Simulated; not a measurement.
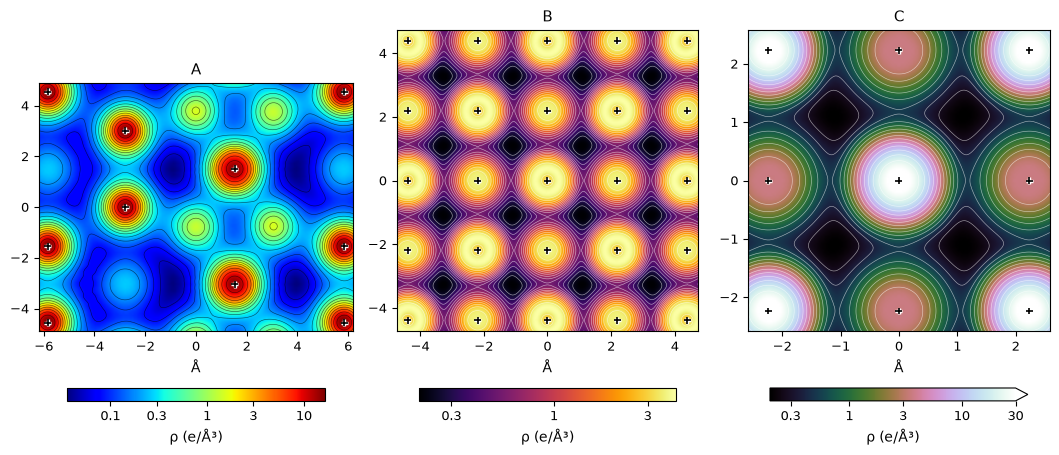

The valence electron density of 3 systems, each on a plane through atoms (crosses mark nuclei in the plane).

Level of theory: DFT LDA, scalar-relativistic, plane waves, PAW.

System 1: ZrN, the (001) plane of the conventional cell. Space group Fm-3m; computed pressure about 32 GPa in this cell; computed without spin polarisation.

```
Zr N
1.0
     4.38710    0.00000    0.00000
     0.00000    4.38710    0.00000
     0.00000    0.00000    4.38710
Zr N
4 4
Direct
  0.50000 0.00000 0.00000
  0.00000 0.50000 0.00000
  0.00000 0.00000 0.50000
  0.50000 0.50000 0.50000
  0.00000 0.00000 0.00000
  0.50000 0.50000 0.00000
  0.50000 0.00000 0.50000
  0.00000 0.50000 0.50000
```

System 2: HfN, the (001) plane of the conventional cell. Space group Fm-3m; computed without spin polarisation.

```
Hf N
1.0
     4.46804    0.00000    0.00000
     0.00000    4.46804    0.00000
     0.00000    0.00000    4.46804
Hf N
4 4
Direct
  0.00000 0.00000 0.00000
  0.50000 0.50000 0.00000
  0.50000 0.00000 0.50000
  0.00000 0.50000 0.50000
  0.50000 0.00000 0.00000
  0.00000 0.50000 0.00000
  0.00000 0.00000 0.50000
  0.50000 0.50000 0.50000
```

System 3: Sn4Au, the (101̄) plane of the conventional cell. Space group Ccce; a structure from a database of computed crystals, not necessarily the ambient phase.

```
Sn Au
1.0
     6.44661    0.00000    0.00000
     0.00000   11.69358    0.00000
     0.00000    0.00000    6.42927
Sn Au
16 4
Direct
  0.33621 0.86916 0.83336
  0.83621 0.36916 0.83336
  0.16379 0.63084 0.83336
  0.66379 0.13084 0.83336
  0.33621 0.36916 0.66664
  0.83621 0.86916 0.66664
  0.16379 0.36916 0.16664
  0.66379 0.86916 0.16664
  0.33621 0.63084 0.33336
  0.83621 0.13084 0.33336
  0.33621 0.13084 0.16664
  0.83621 0.63084 0.16664
  0.16379 0.86916 0.33336
  0.66379 0.36916 0.33336
  0.16379 0.13084 0.66664
  0.66379 0.63084 0.66664
  0.00000 0.00000 0.00000
  0.50000 0.50000 0.00000
  0.00000 0.50000 0.50000
  0.50000 0.00000 0.50000
```

Which map belongs to which system?

Panel A is system 3, Sn4Au: the plane holds Sn and Au. Sn–Sn (3.01 Å): the density is about 0.26 e/Å³ at the midpoint. Panel B is system 1, ZrN: the plane holds Zr and N. Zr–N (2.19 Å): the density is about 0.57 e/Å³ at the midpoint. Panel C is system 2, HfN: the plane holds Hf and N. Hf–N (2.23 Å): the density is about 0.55 e/Å³ at the midpoint.

Time and hardware: 3 timed runs behind this (LDA cell relaxation; inputs of 2 to 10 atoms) needed 5.1 s to 2.2 min of wall time each, on 4 to 8 threads of various Arm Neoverse and Intel Xeon processors. Launch command of the longest: `dft run input.yaml --threads 8 --pin off --max-ram 24576MiB --backend cpu --events-out ev --progress --plain --runs-dir out`. The hosts were shared, so the times are rough. The program was a development build.
